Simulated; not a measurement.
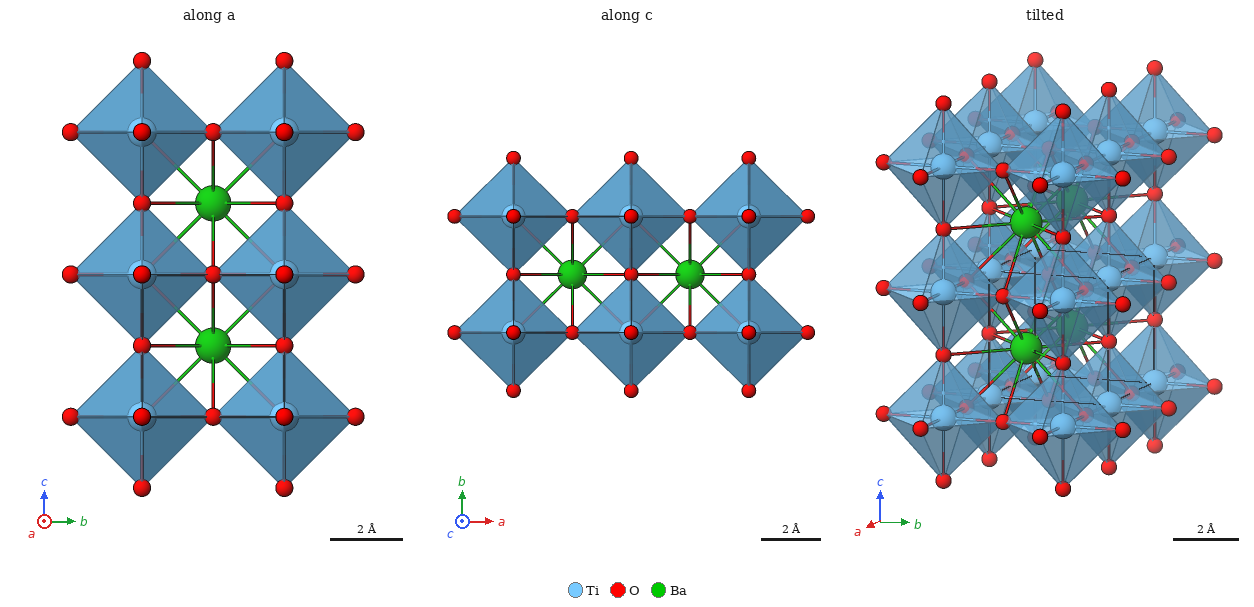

Drawn in the polyhedral manner and seen along the a axis, along the c axis and slightly off an axis. The structure is repeated 2×1×2 times; solid lines mark one unit cell. Some atoms of the next cells are drawn as well. Cell: a = 4.010 Å, b = 3.960 Å, c = 3.960 Å, α = 90.00°, β = 90.00°, γ = 90.00°.

Explain the picture.

- The material is BaTiO3.
- Strictly the space group is P4/mmm (No. 123, within 0.01 Å). It is a distorted form of a primitive cubic structure, space group Pm-3m (No. 221) within 0.25 Å: cubic perovskite.
- It has 5 atoms to the cell (1 Ba, 1 Ti, 3 O).
- The polyhedra are TiO6 octahedra; they share corners.
- The coordination shell of Ti holds six O in an octahedral arrangement at about 2.0 Å. Each O has four Ba and two Ti in a distorted octahedral arrangement (about 2.8 Å to Ba, 2.0 Å to Ti). Ba sits among twelve O in a cuboctahedral arrangement at about 2.8 Å.
- The bonds build a three-dimensional framework.

Origin of the cell: a structure listed in the Materials Project. Later steps of the study changed the cell or its atoms. It was run through an electronic-structure code as a DFT input.

Timing: the run behind this (5 atoms in its input) took 15 s on one thread of Arm Neoverse V1, with a peak memory of 0.39 GiB. Launch command: `dft run input.yaml --threads 1 --pin off --max-ram 2560MiB --backend cpu --events-out ev --progress --plain --runs-dir out`. The host was shared, and the program was a development build.
